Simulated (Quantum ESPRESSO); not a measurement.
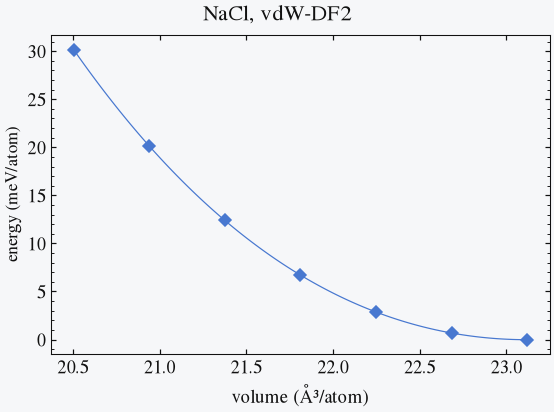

The plot gives the computed energy against volume for NaCl, space group Fm-3m (No. 225).

Starting cell:
```xyz
2
Lattice="0.0000 2.7941 2.7941 2.7941 0.0000 2.7941 2.7941 2.7941 0.0000" Properties=species:S:1:pos:R:3 pbc="T T T"
Cl    2.7941    2.7941    2.7941
Na    0.0000    0.0000    0.0000
```

Computed with Quantum ESPRESSO 7.5: plane-wave DFT, no spin polarisation; energies at scaled volumes of the given cell, shape and fractions fixed, counted from the fit's minimum, third-order Birch-Murnaghan fit. Level: vdW-DF2.

- k mesh: 8×8×8
- occupations: Fermi–Dirac
- smearing width: 0.05 eV
- potentials: PseudoDojo 0.4.1 SR PBE standard
- wave cutoff: 1197 eV
- density cutoff: 4789 eV

From this curve and the settings, what does the calculation give for the pressure at the same points?

The pressure falls from 4.07 GPa at volume 20.50 Å³/atom to −0.05 GPa at 23.12 Å³/atom.

| volume (Å³/atom) | pressure (GPa) |
| --- | --- |
| 20.50 | 4.07 |
| 20.94 | 3.18 |
| 21.38 | 2.39 |
| 21.81 | 1.68 |
| 22.25 | 1.04 |
| 22.69 | 0.47 |
| 23.12 | −0.05 |

Limits of the calculation: the fit and the printed pressures may not fully agree, or the minimum may lie near the end of the range; potentials made for another functional.

Time and hardware: the vdW-DF2 equation of state behind this (2 atoms in its input) took 10 min of wall time on one thread of Arm Neoverse V1. Command: `OMP_NUM_THREADS=1 pw.x -in pw.in > pw.out`. The host was shared with other jobs, which can slow a run.
